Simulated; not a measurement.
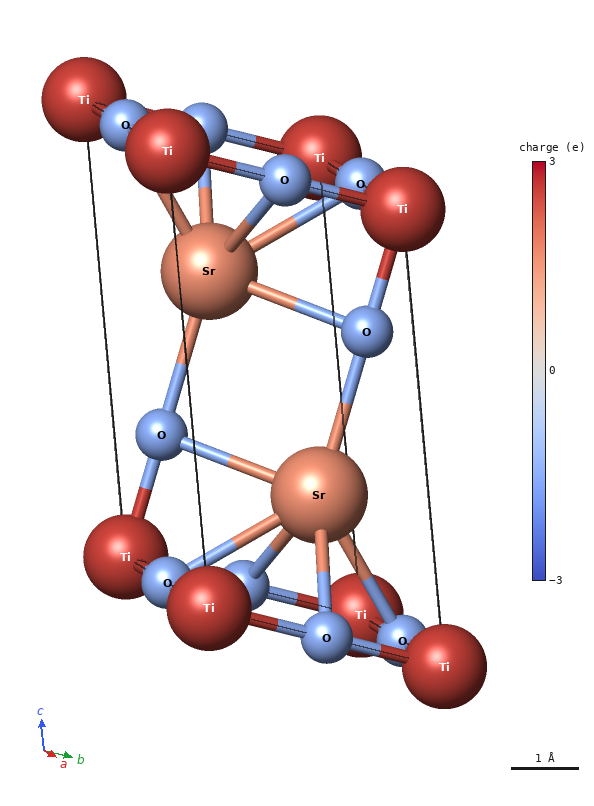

Crystal structure, ball-and-stick style, seen slightly off an axis. Atoms at the boundary of the cell (the run's own, in a reduced setting) (the box) are drawn once for each face, edge or corner they touch. The atoms of this Sr2TiO4 cell are coloured by their Bader charge.

Electronic-structure method: DFT, PAW plane waves, r2SCAN+U. Parameters: cutoff 500 eV, k-points about 0.33 Å⁻¹ apart, Fermi-Dirac smearing of 0.1 eV, U_eff = 6.79 eV on Ti d, collinear spins.

Question: Which element is the most positive, and which the most negative?

Answer: Most positive: Ti; most negative: O. Charges: about Sr +1.6 e; Ti +2.5 e; O -1.4 e.

The structure is a structure as deposited in the Crystallography Open Database; no relaxation was done. It was the input of a calculation with the program.

At this level of theory the cell isn't at rest (compressed, at 5 GPa and forces up to 1.8 eV/Å), so its distances can differ from those at equilibrium, the more so the softer the solid.

The run behind this (7 atoms in its input) took 1.8 min on one thread (processor not recorded). The program was a development build.
